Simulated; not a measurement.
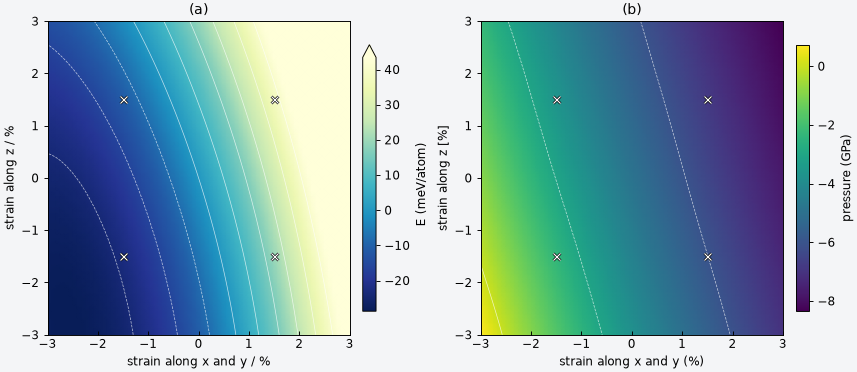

BaO (P4/nmm, No. 129; 4 atoms in the cell). The cell is strained homogeneously, by one strain along x and y and another along z, with fractional coordinates fixed (x along [1 0 0], z along [0 0 1] of the conventional cell). The first coordinate is: strain along x and y; the second: strain along z. The grid has 5 × 5 points. At 4 points there is no value. Points are written as (first, second). Energies are in meV/atom, from the unstrained cell. The reference cell is the one listed in the database, not relaxed at this level. Computed with DFT PBEsol, scalar-relativistic, plane waves, PAW. Settings: cutoff 420 eV, k-mesh 6×6×6, gaussian smearing 0.05 eV, no spin polarisation.

Panel (a) is the energy and panel (b) the computed pressure on the same grid.

Drawn: a smooth colour map with a few white contour lines, crosses at grid points without a value, one colour for all values above the top of the scale. Between grid points the surface is interpolated.

> How does the pressure vary over the map, and what is it at the lowest grid point?

It runs from −8.4 GPa at (3.0 %, 3.0 %) to 0.7 GPa at (−3.0 %, −3.0 %). At the lowest grid point, (−3.0 %, −3.0 %), it is 0.7 GPa. That point lies on the edge of the scan.
